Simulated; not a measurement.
Single-point calculation, with input and output: Si

Si (P-1, 2 atoms in the cell), computed with DFT LDA, scalar-relativistic, plane waves, PAW, no spin polarisation.

The structure derives from a Materials Project entry. It belongs to a series of runs on one base structure; here: atom 1 (Si) moved by (-0.300, -0.600) A along x and z. Figures and captions count atoms from 1; the log counts them from 0 in places.

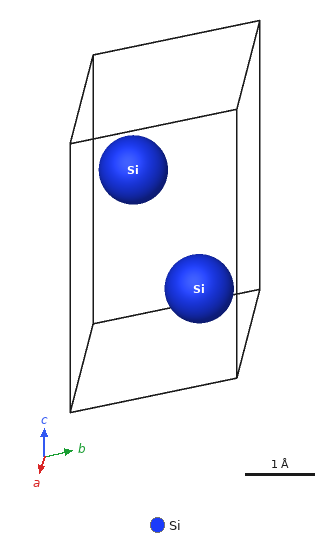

Fig. 1: The structure as given in the input (ball-and-stick view of the cell of the calculation, seen at an oblique angle). An atom can appear more than once, as a periodic image.

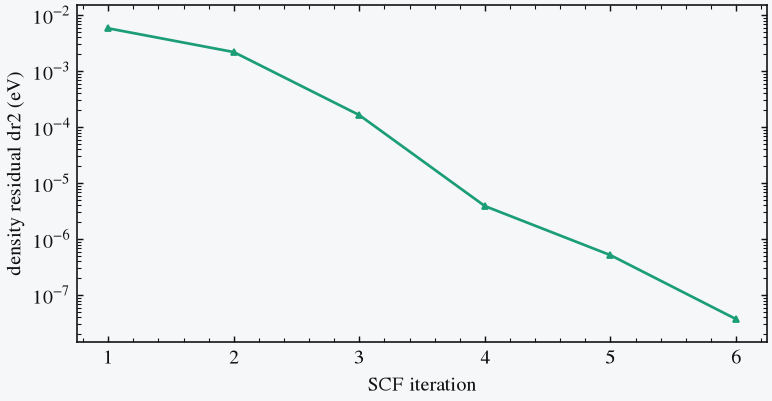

Fig. 2: Convergence of the self-consistent field: density residual dr2 against the SCF iteration. The residual falls at every step.

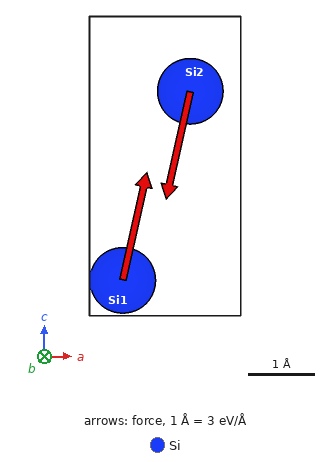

Fig. 3: Forces on the atoms as red arrows (ball-and-stick view of the cell of the calculation, along the b axis; atoms are numbered from 1 in the order of the input). The largest act on Si1, Si2 (5.09 eV/Å). The geometry is not a stationary point of this energy.

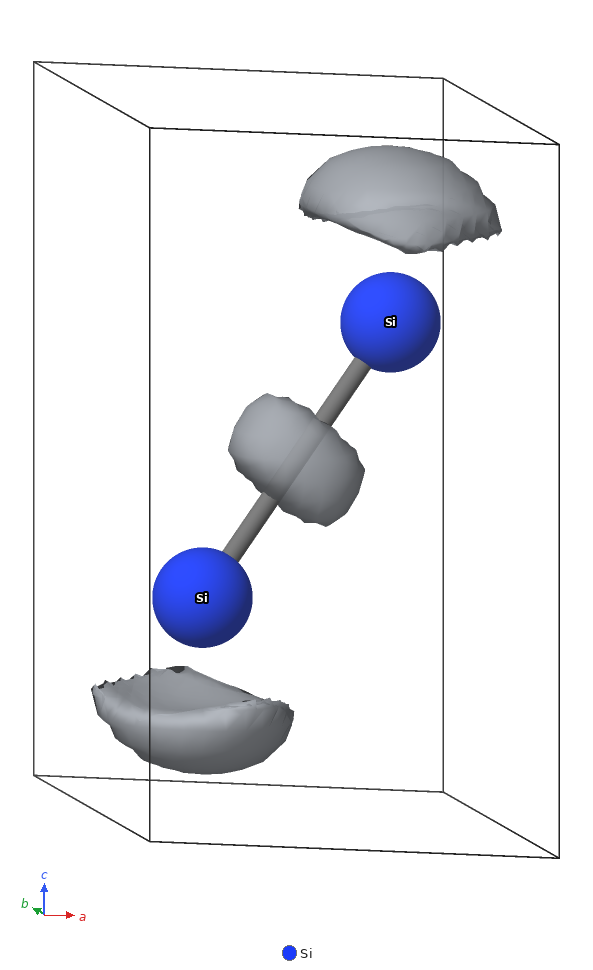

Fig. 4: Isosurface of the ELF at 0.75 (grey), seen slightly off an axis. Core shells and regions of very low density are left out. Sticks mark near contacts. The outline is the cell set on symmetry axes. Along the contacts the grid gives the following. Si–Si (2.29 Å): the ELF peaks at about 0.70 between the atoms. The plotted fields are those of the smooth pseudo-waves, so they aren't physical inside the PAW spheres.

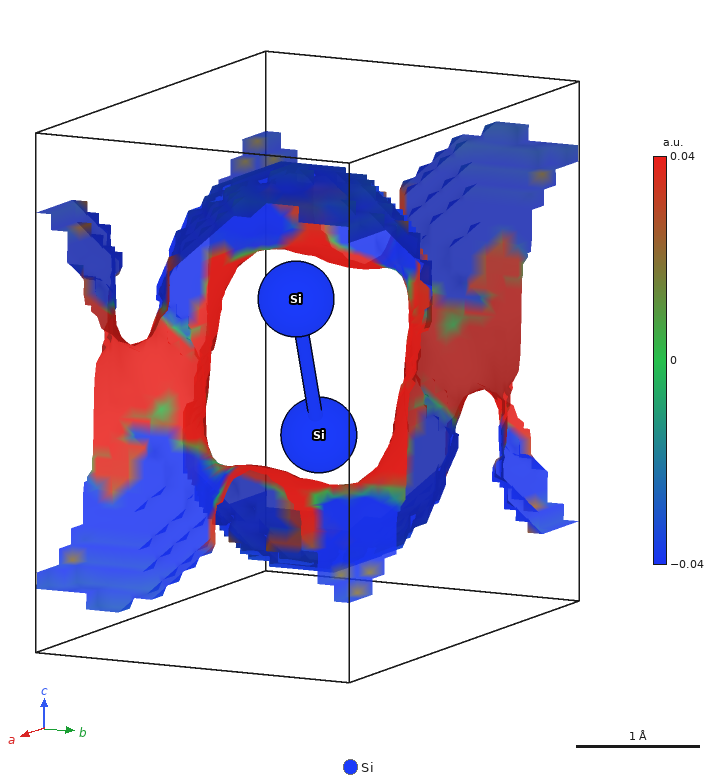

Fig. 5: Non-covalent interaction (NCI) plot: the surface where the reduced density gradient is 0.6, for densities under 0.05 a.u., coloured by sign(λ₂)ρ; seen at an oblique angle. The outline is the cell set on symmetry axes.

The input that produced these results follows, with the program's output.

### Input
```yaml
crystal:
  lattice:
    - [2.6510666862, 0.0, 0.0]
    - [-1.3255333431, 2.2958910974, 0.0]
    - [0.0, 0.0, 4.5417424135]
  atoms:
    - { symbol: Si, position: [0.2201713365, 0.6666666667, 0.1178921116] }
    - { symbol: Si, position: [0.6666666667, 0.3333333333, 0.75] }
basis:
  ecutwfc: 420
kpoints:
  mp_grid: { grid: [24, 24, 14] }
hamiltonian:
  xc: lda
scf:
  occupations: { method: gaussian, width: 0.15 }
output:
  forces: true
  stress: true
  eigenvalues: true
  write_density: true
  write_potential: true
  elf: true
  volumetric_format: npy
```

Launch command:
```bash
dft run input.yaml --threads 2 --pin off --max-ram 5120MiB --backend cpu --events-out ev --progress --plain --runs-dir out
```

### Log
```
Engine: dft, x86_64-unknown-linux-gnu
Pseudopotentials: kind: paw
Pseudopotential: Si, paw, valence charge 4, recommended cutoff 420 eV (normal), Si.paw
Functional definition: SPW92
  exchange = slater_x
  correlation = pw_c
Crystal: 2 atoms, lattice volume = 27.644 Å³
Basis set: ecut = 420 eV, 549 PW (Γ)
Bands: 8, of which v1, the nominal top of the filled ones, is band 4 counted from 1 (3 counted from 0)
Symmetry: 2 space group operations
Space group: P-1 (ITA 2), of the structure as read, at distance tolerance 3.0e-5 Å
k-points: 4036 of 8064
Non-local potential: Si, projectors of the file, l = 0: 2, l = 1: 2, l = 2: 2
PAW form: soft (Blöchl's): semilocal exchange-correlation on the pseudo side does not see the compensation charge
PAW frozen core: Si, regenerated for the run's functional, and the local potential with it (the file was generated under x = pbe(κ = 0.804, μ = 0.2195149727645171), c = pbe(β = 0.06672455060314922))
PAW one-centre angular grid: Si, 110 points (default); XC on 64 Gauss nodes
Initial density: superposition of atomic densities (neutral atoms: chi_scale 0, normalization atom), corrected by the library's trained network
Initial wavefunctions: pseudopotential atomic-orbital guess
Functional: x = slater, c = lda
SCF iter   1: F=—  HF=-1215.355483 eV  |F-HF|=—  |Δ(HF+E_count)|=         —  Δρ=5.33e-3  dr2=5.81e-3  ethr=1.77e-3  ⟨swp⟩=5.1  Hψ=264288  notcnv=0
preconditioner: auto → none  [metal: Δε(μ)=0.002 eV  Ē_g=10.708 eV  σ=0.150 eV  W_gap=0.01  n_scr=2 (ndim 8)  ℏωp=20.0 eV  f_vac=0.000  D(μ)=0.85/eV (n_scr^D=2)  sad-step TF]
SCF iter   2: F=—  HF=-1215.354380 eV  |F-HF|=—  |Δ(HF+E_count)|=   1.10e-3  Δρ=3.15e-3  dr2=2.19e-3  ethr=7.27e-5  ⟨swp⟩=1.0  Hψ=64679  notcnv=0
SCF iter   3: F=—  HF=-1215.353744 eV  |F-HF|=—  |Δ(HF+E_count)|=   6.36e-4  Δρ=4.42e-4  dr2=1.64e-4  ethr=2.74e-5  ⟨swp⟩=2.5  Hψ=47328  notcnv=0
SCF iter   4: F=—  HF=-1215.353701 eV  |F-HF|=—  |Δ(HF+E_count)|=   4.34e-5  Δρ=1.15e-4  dr2=3.90e-6  ethr=2.05e-6  ⟨swp⟩=2.1  Hψ=40338  notcnv=0
SCF iter   5: F=—  HF=-1215.353700 eV  |F-HF|=—  |Δ(HF+E_count)|=   1.31e-6  Δρ=2.87e-5  dr2=5.19e-7  ethr=4.87e-8  ⟨swp⟩=2.4  Hψ=48560  notcnv=0
SCF iter   6: F=-1215.353699 eV  HF=-1215.353699 eV  |F-HF|=2.90e-8  |Δ(HF+E_count)|=   1.35e-7  Δρ=7.76e-6  dr2=3.75e-8  ethr=1.25e-9  ⟨swp⟩=10.2  Hψ=223913  notcnv=0
SCF 1 converged in 6 iterations: F = -1215.353699 eV  dr2 = 3.75e-8
  greatest PAW one-centre occupation: 0.694 electrons in one spin orbital (limit 2), on the Si atom at site 1 (counted from 0), in its partial waves of l = 0
SCF converged after 6 iterations
Free energy (F): -1215.353699 eV
Harris-Foulkes:  -1215.353699 eV  (|F-HF|=2.90e-8)
Internal energy: -1215.344137 eV  (E = F + TS)
E sigma→0 (E₀):  -1215.348918 eV
Entropy (-TS):   -0.009562 eV (-4.781 meV/atom)
Fermi energy:    10.754315 eV
--- Per-component energies (eV) ---
  E_band       = 37.946588
  E_kinetic    = 89.893449
  E_local      = -28.417610  (includes V_loc(G=0)·N_el)
  E_nonlocal   = 55.509231
  E_hartree    = 13.123401
  E_xc         = -114.203814
  E_vxc        = -100.006833  (∫ρ·V_xc dr)
  E_paw        = -971.828992  (= ΣΔE_a)
  E_vpaw       = -5.277342  (= ΣTr[D̂ρ^β])
  E_aug_tail   = 0.000012  (compensation charges beyond the density's cutoff)
  E_ewald      = -259.588477
  E_core_change = 0.168661  (= ΣΔE_core)
  E_smearing   = -0.009562  (= −TS)
  E_closure    = 0.000000  (closes the sum)
  Σ components = -1215.353699   (vs F -1215.353699, Δ=0.00e0)
--- Forces (eV/Å), atoms counted from 1 ---
  atom   1  Si     1.02427879     0.44670105     4.96270197
  atom   2  Si    -1.02427879    -0.44670105    -4.96270197
  max |Σ_I F_I| component: 0.00e0 eV/Å
--- Stress (GPa, compression-positive) ---
       18.577883       6.648594      11.808516
        6.648594      19.427931       5.194671
       11.808516       5.194672      38.206520
  P = ⅓ Tr σ = 25.4041 GPa (254.041 kbar)
--- Band table (eV; the first three rows and the last of 4036) ---
  k-point 0: bands = ["-4.9526", "2.7400", "4.5708", "17.9394", "19.2101", "19.7410", "20.6959", "21.0182"]
  k-point 1: bands = ["-4.9351", "2.4226", "4.9645", "17.9363", "19.1857", "19.7487", "20.2593", "20.9129"]
  k-point 2: bands = ["-4.8847", "1.8290", "5.7876", "17.8919", "18.8451", "19.5230", "19.7990", "20.9271"]
  k-point 4035: bands = ["1.5475", "2.6751", "6.3787", "6.9904", "13.5290", "15.6385", "15.7069", "17.7774"]
```

### Summary

```json
{"quantity": "outcome", "value": "converged"}
{"quantity": "space group (tolerance 0.01 Å)", "value": "P-1 (2)"}
{"quantity": "electrons treated", "value": "8"}
{"quantity": "free energy", "value": "−1215.3537 eV"}
{"quantity": "Fermi energy", "value": "10.754 eV"}
{"quantity": "gap on the k-point mesh", "value": "none (metallic)"}
{"quantity": "pressure", "value": "25.40 GPa"}
{"quantity": "largest force (length of the vector)", "value": "5.087 eV/Å"}
{"quantity": "hardware", "value": "2 threads of Intel Xeon @ 2.50GHz (Skylake/Cascade Lake), 32 GiB of memory available, shared host"}
{"quantity": "wall time", "value": "39 s (CPU time 77 s)"}
{"quantity": "peak memory", "value": "1.2 GiB"}
```
